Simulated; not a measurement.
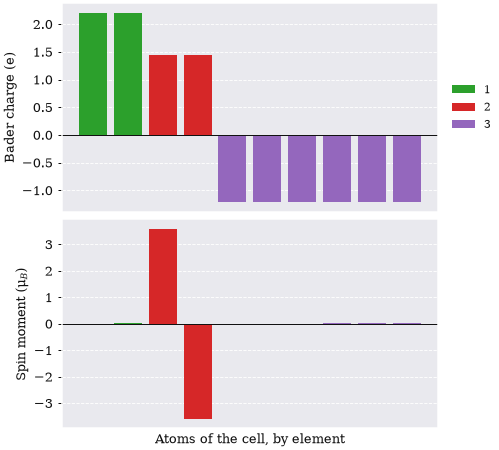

Bader charges of the atoms (positive: electrons lost), with their spin moments below.

Structure: TiFeO3, space group R3c, 10 atoms in the cell; a = 5.42 Å, b = 5.42 Å, c = 5.42 Å, α = 55.99°, β = 55.99°, γ = 55.99°.

Method: DFT with PBE, PAW plane waves, Ueff = 2.15 eV on Fe d, spin-polarised, 4×4×4 k mesh, 420 eV cutoff.

> Which number is which element?

1 is Ti; 2 is Fe; 3 is O. The Bader charges are Ti +2.21 e, Fe +1.44 e and O −1.22 e.

The cell is at 9 GPa in this functional.

Time and hardware: the run behind this (10 atoms in its input) took 81 s on 2 threads of Arm Neoverse V2, with a peak memory of 0.88 GiB. The host was shared with other jobs. The program was a development build.
